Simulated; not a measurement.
# KTaO3: 8 runs along one coordinate

System: KTaO3 (5 atoms in the cell).
Method: DFT r2SCAN, scalar-relativistic, plane waves, PAW, no spin polarisation.

The 8 runs differ only in the geometry, by a strain of the cell at fixed fractional positions. Against run 5, the strain is εxx = η. The structure derives from an entry of the Crystallography Open Database.

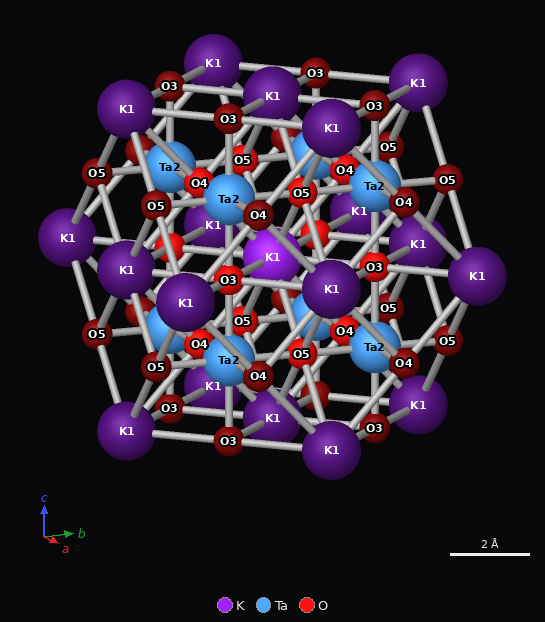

Figure 1. The structure of run 5 (ball-and-stick view of the cell of the calculation, set on other vectors, seen slightly off an axis; neighbours outside the cell are drawn fainter; atoms are numbered from 1 in the order of the input). An atom can appear more than once, as a periodic image.

**Input of run 5**
```yaml
crystal:
  lattice:
    - [4.187715, 0.0, 0.0]
    - [0.0, 3.9883, 0.0]
    - [0.0, 0.0, 3.9883]
  atoms:
    - { symbol: K, position: [0.5, 0.5, 0.5] }
    - { symbol: Ta, position: [0.0, 0.0, 0.0] }
    - { symbol: O, position: [0.5, 0.0, 0.0] }
    - { symbol: O, position: [0.0, 0.5, 0.0] }
    - { symbol: O, position: [0.0, 0.0, 0.5] }
basis:
  ecutwfc: 500
kpoints:
  mp_grid: { grid: [6, 6, 6] }
hamiltonian:
  xc: r2scan
scf:
  occupations: { method: gaussian, width: 0.05 }
output:
  forces: true
  stress: true
  eigenvalues: true
```

Command:
```bash
dft run input.yaml --threads 1 --pin off --max-ram 2560MiB --backend cpu --events-out ev --progress --plain --runs-dir out
```

Lattice vectors (Å) and fractional positions of run 5:
```
   4.187715    0.000000    0.000000
   0.000000    3.988300    0.000000
   0.000000    0.000000    3.988300
K   0.500000  0.500000  0.500000
Ta  0.000000  0.000000  0.000000
O   0.500000  0.000000  0.000000
O   0.000000  0.500000  0.000000
O   0.000000  0.000000  0.500000
```

Run 7 differs from it as follows:
```diff
-    - [4.187715, 0.0, 0.0]
+    - [4.33727625, 0.0, 0.0]
```

**Results, with one run withheld**

| run | strain parameter η (%) | free energy per atom, from the lowest run given (meV) | pressure (GPa) | gap on the mesh (eV) |
| --- | --- | --- | --- | --- |
| 1 | −14.2857 | 258.25 | 34.09 | 2.65 |
| 2 | −11.9048 | 127.72 | 22.72 | 2.65 |
| 3 | −7.1429 | 3.20 | 6.20 | 2.64 |
| 4 | −2.3810 | 0.00 | −4.40 | 2.53 |
| 5 | 0.0000 | 27.58 | −8.13 | 2.43 |
| 6 | 2.3810 | 68.40 | −11.04 | 2.32 |
| 7 | 3.5714 | ? | ? | ? |
| 8 | 4.7619 | 118.95 | −13.31 | 2.21 |

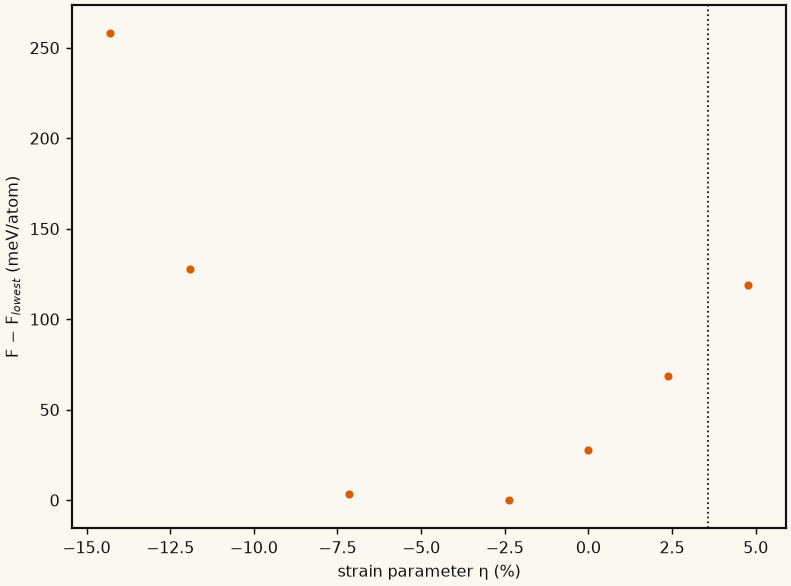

Figure 2. Free energy per atom of the runs given; the dotted line marks run 7.

Estimate the energy of run 7 from the others.

A cubic polynomial in the coordinate, fitted to the 7 runs given, misses them by at most 2.46 meV per atom. With x = η + 4.0816, it reads F = −11.273 + 2.6553 x + 2.0408 x² − 0.077956 x³ (meV per atom). At run 7 it gives 93.63 meV per atom, and the run itself gives 92.65. The fit has its minimum at η = −4.7096 %. The fit misses that run by 0.98 meV per atom. The gap on the mesh lies between 2.21 eV (run 8) and 2.65 eV (run 2); run 7 has 2.27 eV. These are gaps of this functional on this mesh, which can miss the band edges; they aren't the measured gap.

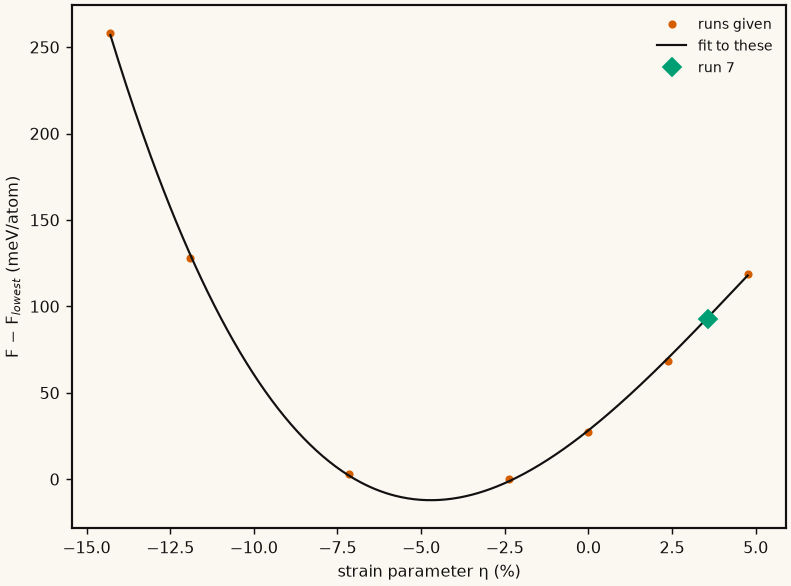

Figure 3. The fit and the withheld run.

**Output, shortened to warnings, some set-up lines, iterations and results (run 7)**
```
Basis set: ecut = 500 eV, 1743 PW (Γ), exchange–correlation on 128×120×120 points (64 copies of the dense FFT grid, shifted against one another)
Symmetry: 16 space group operations
k-points: 40 of 216
Initial density: superposition of atomic densities (neutral atoms: chi_scale 0, normalization atom), corrected by the library's trained network
[...]
SCF iter   1: F=—  HF=-13198.821078 eV  |F-HF|=—  |Δ(HF+E_count)|=         —  Δρ=1.06e-2  dr2=1.03e-1  dr2_τ=2.16e-1  ethr=1.77e-3  ⟨swp⟩=6.2  Hψ=4915  notcnv=0
SCF iter   2: F=—  HF=-13198.872883 eV  |F-HF|=—  |Δ(HF+E_count)|=   5.18e-2  Δρ=5.61e-3  dr2=8.24e-3  dr2_τ=5.65e-3  ethr=2.58e-4  ⟨swp⟩=2.3  Hψ=2073  notcnv=0  defer=40
SCF iter   3: F=—  HF=-13198.872971 eV  |F-HF|=—  |Δ(HF+E_count)|=   8.74e-5  Δρ=2.49e-3  dr2=2.86e-3  dr2_τ=2.79e-4  ethr=2.06e-5  ⟨swp⟩=2.0  Hψ=1480  notcnv=0  defer=40
SCF iter   4: F=—  HF=-13198.872830 eV  |F-HF|=—  |Δ(HF+E_count)|=   1.41e-4  Δρ=6.02e-4  dr2=1.84e-4  dr2_τ=4.02e-5  ethr=7.15e-6  ⟨swp⟩=2.7  Hψ=1747  notcnv=0  defer=40
SCF iter   5: F=—  HF=-13198.872817 eV  |F-HF|=—  |Δ(HF+E_count)|=   1.25e-5  Δρ=1.84e-4  dr2=1.58e-5  dr2_τ=2.76e-6  ethr=4.60e-7  ⟨swp⟩=2.0  Hψ=1473  notcnv=0  defer=40
SCF iter   6: F=—  HF=-13198.872826 eV  |F-HF|=—  |Δ(HF+E_count)|=   9.02e-6  Δρ=5.83e-5  dr2=2.56e-6  dr2_τ=1.89e-7  ethr=3.95e-8  ⟨swp⟩=2.6  Hψ=1746  notcnv=0  defer=40
SCF iter   7: F=—  HF=-13198.872826 eV  |F-HF|=—  |Δ(HF+E_count)|=   2.19e-7  Δρ=1.34e-5  dr2=1.52e-7  dr2_τ=1.03e-8  ethr=6.39e-9  ⟨swp⟩=2.0  Hψ=1497  notcnv=0  defer=40
SCF iter   8: F=-13198.872826 eV  HF=-13198.872826 eV  |F-HF|=1.25e-9  |Δ(HF+E_count)|=   2.24e-9  Δρ=2.12e-6  dr2=4.87e-9  dr2_τ=2.09e-10  ethr=2.50e-10  ⟨swp⟩=9.1  Hψ=3904  …
SCF 1 converged in 8 iterations: F = -13198.872826 eV  dr2 = 4.87e-9
SCF converged after 8 iterations
Free energy (F): -13198.872826 eV
Harris-Foulkes:  -13198.872826 eV  (|F-HF|=1.25e-9)
Internal energy: -13198.872826 eV  (E = F + TS)
E sigma→0 (E₀):  -13198.872826 eV
Fermi energy:    8.521355 eV
--- Per-component energies (eV) ---
  E_band       = -333.665421
  E_kinetic    = 1140.848244
  E_local      = -2334.934428  (includes V_loc(G=0)·N_el)
  E_nonlocal   = 167.203222
  E_hartree    = 814.377609
  E_xc         = -557.424535
  E_vxc        = -723.390637  (∫ρ·V_xc dr)
  E_paw        = -9689.350871  (= ΣΔE_a)
  E_vpaw       = -254.628999  (= ΣTr[D̂ρ^β])
  E_aug_tail   = 0.003049  (compensation charges beyond the density's cutoff)
  E_vtau       = 42.477256  (kinetic-family band-sum trace: ∫τ·v_τ [+ j·A + Jᵃ·Aᵃ] dr)
  E_ewald      = -2738.546828
  E_core_change = -1.048288  (= ΣΔE_core)
  E_smearing   = -0.000000  (= −TS)
  E_closure    = -0.000000  (closes the sum)
  Σ components = -13198.872826   (vs F -13198.872826, Δ=0.00e0)
--- Forces (eV/Å), atoms counted from 1 ---
  atom   1  K      0.00000000     0.00000000     0.00000000
  atom   2  Ta     0.00000000     0.00000000     0.00000000
  atom   3  O     -0.00000000     0.00000000     0.00000000
  atom   4  O      0.00000000     0.00000000     0.00000000
  atom   5  O      0.00000000     0.00000000     0.00000000
  max |Σ_I F_I| component: 3.55e-30 eV/Å
--- Stress (GPa, compression-positive) ---
      -25.593755       0.000000       0.000000
        0.000000      -5.579511       0.000000
        0.000000       0.000000      -5.579511
  P = ⅓ Tr σ = -12.2509 GPa (-122.509 kbar)
```

Notes: Spin–orbit coupling is left out, which matters for Ta.

Timing: 8 timed runs behind this (r2SCAN single point; inputs of 5 atoms) took 9.6 to 12 s of wall time each (median 11 s), on one thread of Arm Neoverse V1. The hosts were shared, so the times are rough. The program was a development build.
